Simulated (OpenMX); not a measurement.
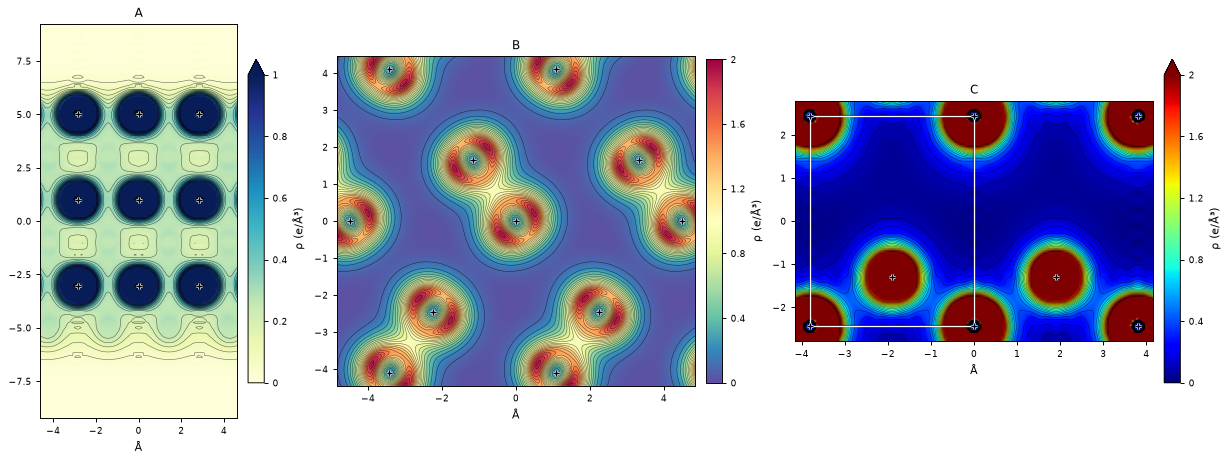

The valence electron density of 3 systems, each on a plane through atoms (crosses mark nuclei in the plane).

These are results of Kohn-Sham DFT of a periodic cell, PBE, OpenMX 2013 PBE set (OpenMX), not measurements.

System 1: Cl, the (100) plane of the conventional cell. Space group Cmce; not relaxed (largest force 1.7 eV/Å); computed pressure about 3 GPa in this cell.

```yaml
crystal:
  lattice:
    - [6.29000, 0.00000, 0.00000]
    - [0.00000, 4.50000, 0.00000]
    - [0.00000, 0.00000, 8.21000]
  atoms:
    - { symbol: Cl, position: [0.00000, 0.63000, 0.40000] }
    - { symbol: Cl, position: [0.50000, 0.13000, 0.40000] }
    - { symbol: Cl, position: [0.00000, 0.87000, 0.90000] }
    - { symbol: Cl, position: [0.50000, 0.37000, 0.90000] }
    - { symbol: Cl, position: [0.00000, 0.37000, 0.60000] }
    - { symbol: Cl, position: [0.50000, 0.87000, 0.60000] }
    - { symbol: Cl, position: [0.00000, 0.13000, 0.10000] }
    - { symbol: Cl, position: [0.50000, 0.63000, 0.10000] }
```

System 2: Mo (slab), the (100) plane of the calculation cell, a cut from vacuum to vacuum. Not relaxed (largest force 0.3 eV/Å).

```
Mo
1.0
     2.84964    0.00000    0.00000
     0.00000    2.84964    0.00000
     0.00000    0.00000   25.07500
Mo
6
Direct
  0.50000 0.50000 0.29910
  0.00000 0.00000 0.37946
  0.50000 0.50000 0.45982
  0.00000 0.00000 0.54018
  0.50000 0.50000 0.62054
  0.00000 0.00000 0.70090
```

System 3: SnO, the (010) plane of the conventional cell. Space group P4/nmm; a cell that goes back to a database of computed crystals (as listed there, or changed since), not necessarily the ambient phase; not relaxed (largest force 0.9 eV/Å); computed pressure about 7 GPa in this cell.

```yaml
crystal:
  lattice:
    - [3.81370, 0.00000, 0.00000]
    - [0.00000, 3.81370, 0.00000]
    - [0.00000, 0.00000, 4.88691]
  atoms:
    - { symbol: Sn, position: [0.50000, 0.00000, 0.76463] }
    - { symbol: Sn, position: [0.00000, 0.50000, 0.23537] }
    - { symbol: O, position: [0.00000, 0.00000, 0.00000] }
    - { symbol: O, position: [0.50000, 0.50000, 0.00000] }
```

Question: Which map belongs to which system?

Answer: Panel A is system 2, Mo: the plane holds Mo. Mo–Mo (2.85 Å): ρ at the midpoint is about 0.33 e/Å³. Panel B is system 1, Cl: the plane holds Cl. Cl–Cl (2.02 Å): ρ at the midpoint is about 0.95 e/Å³. Panel C is system 3, SnO: the plane holds Sn and O. Sn–O (2.23 Å): ρ at the midpoint is about 0.44 e/Å³.

Wall times: PBE band structure (2 runs, 4 atoms), 53 s to 4 min each on one thread of Arm Neoverse V1; PBE single point (6 atoms), 4.8 min on one thread of Arm Neoverse V2. Launch command of the longest: `openmx Mo.dat -nt 1 > Mo.std`. Each time covers all that its run computed. The hosts were shared, so the times are rough.
